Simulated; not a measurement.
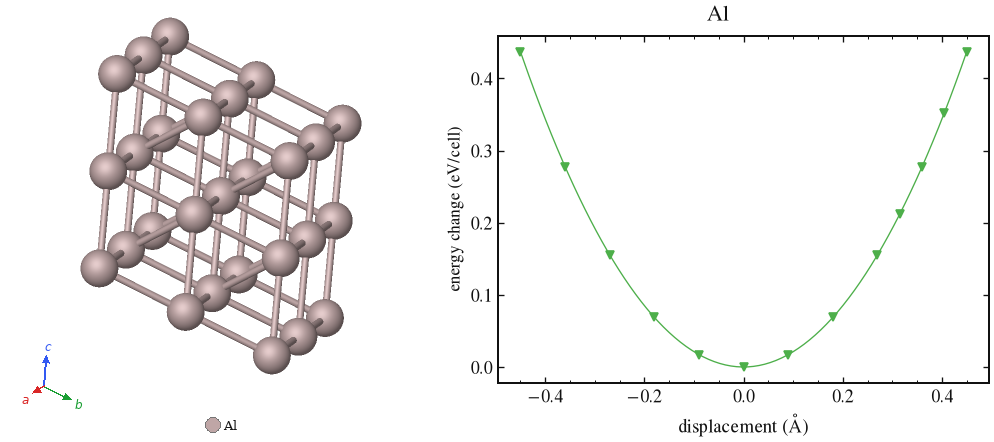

The picture above shows the energy change against displacement for Al, space group Im-3m (No. 229). The cell is drawn beside the plot.

The given structure:
```yaml
crystal:
  lattice:
    - [3.21288, -3.21288, -3.21288]
    - [-3.21288, 3.21288, -3.21288]
    - [3.21288, 3.21288, 3.21288]
  atoms:
    - { symbol: Al, position: [0.50000, 0.50000, 0.00000] }
    - { symbol: Al, position: [0.50000, 0.00000, 0.00000] }
    - { symbol: Al, position: [0.00000, 0.50000, 0.00000] }
    - { symbol: Al, position: [0.00000, 0.00000, 0.00000] }
    - { symbol: Al, position: [0.50000, 0.50000, 0.50000] }
    - { symbol: Al, position: [0.50000, 0.00000, 0.50000] }
    - { symbol: Al, position: [0.00000, 0.50000, 0.50000] }
    - { symbol: Al, position: [0.00000, 0.00000, 0.50000] }
```

Computed with an electronic-structure code: one atom of a crystal moved along a line, all else fixed, by plane-wave density functional theory with PAW datasets, free energies less that of the undisturbed cell, pressure positive in compression; scalar-relativistic. Level: PBEsol, no spin polarisation.

wave cutoff 420 eV; k mesh 14×14×14; occupations Gaussian; smearing width 0.15 eV; k shift (0, 0, 0) (mesh steps); start relaxed; moved atom 1; direction (1, 0, 0) (Cartesian unit vector).

The points at displacement −0.36, −0.18, 0.09, 0.27 and 0.45 follow from computed ones by symmetry.

From this curve and the settings, what does the calculation give for the force along the direction (sum over moved atoms) and pressure at the same points?

The force along the direction (sum over moved atoms) falls from 1.98 eV/Å at displacement −0.450 Å to −1.98 eV/Å at 0.450 Å, and changes sign near 0.000 Å. The pressure goes from 1.712 GPa at displacement −0.450 Å to 1.712 GPa at 0.450 Å, not monotonically, with a low of −0.048 GPa at 0.000 Å.

| displacement (Å) | force along the direction (sum over moved atoms) (eV/Å) | pressure (GPa) |
| --- | --- | --- |
| −0.450 | 1.98 | 1.712 |
| −0.360 | 1.56 | 1.077 |
| −0.270 | 1.16 | 0.585 |
| −0.180 | 0.77 | 0.233 |
| −0.090 | 0.38 | 0.022 |
| 0.000 | 0.00 | −0.048 |
| 0.090 | −0.38 | 0.022 |
| 0.180 | −0.77 | 0.233 |
| 0.270 | −1.16 | 0.585 |
| 0.315 | −1.36 | 0.814 |
| 0.360 | −1.56 | 1.077 |
| 0.405 | −1.77 | 1.377 |
| 0.450 | −1.98 | 1.712 |

Run times: 8 of the runs behind this (PBEsol single point; inputs of 8 atoms) took 6.5 to 50 s of wall time each (median 50 s), on 1 to 2 threads of Arm Neoverse V1 or Arm Neoverse V2. Launch command of the longest: `dft run input.yaml --threads 1 --pin off --max-ram 2560MiB --backend cpu --events-out ev --progress --plain --runs-dir out`. The hosts were shared, and the program was a development build.
